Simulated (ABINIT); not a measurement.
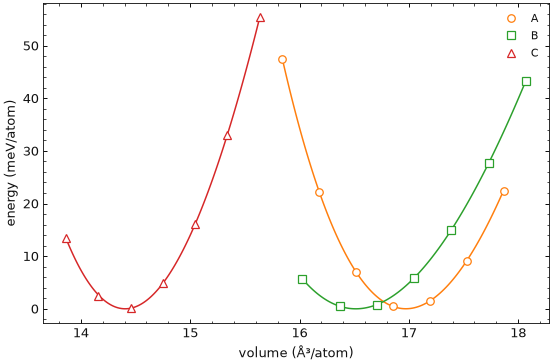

The plot gives the computed energy against volume, with one curve for each element, for Ag, Au and Pd (all in space group Fm-3m (No. 225)). The labels are replaced by letters.

How it was computed, with ABINIT 10.8.3: plane-wave DFT, no spin polarisation; energies at scaled volumes of the given cell, shape and fractions fixed, counted from the fit's minimum, third-order Birch-Murnaghan fit. Level: revPBE with D3(BJ).

```
       setting             value
   occupations       Fermi–Dirac
smearing width           0.05 eV
    potentials  JTH PAW PBE v2.0
```

Question: Which letter stands for which compound?

Answer: A: Au; B: Ag; C: Pd.

Caveats: pressures at fixed basis lie under the slope of the energies; spin-orbit coupling left out, heavy elements (Au).

Cost: 3 timed runs behind this (revPBE+D3(BJ) equation of state) needed 37 s to 1.9 min of wall time each, on one thread of various Arm Neoverse and Intel Xeon processors. Launch command: `abinit run.abi > log 2>&1`. The hosts were shared with other jobs.
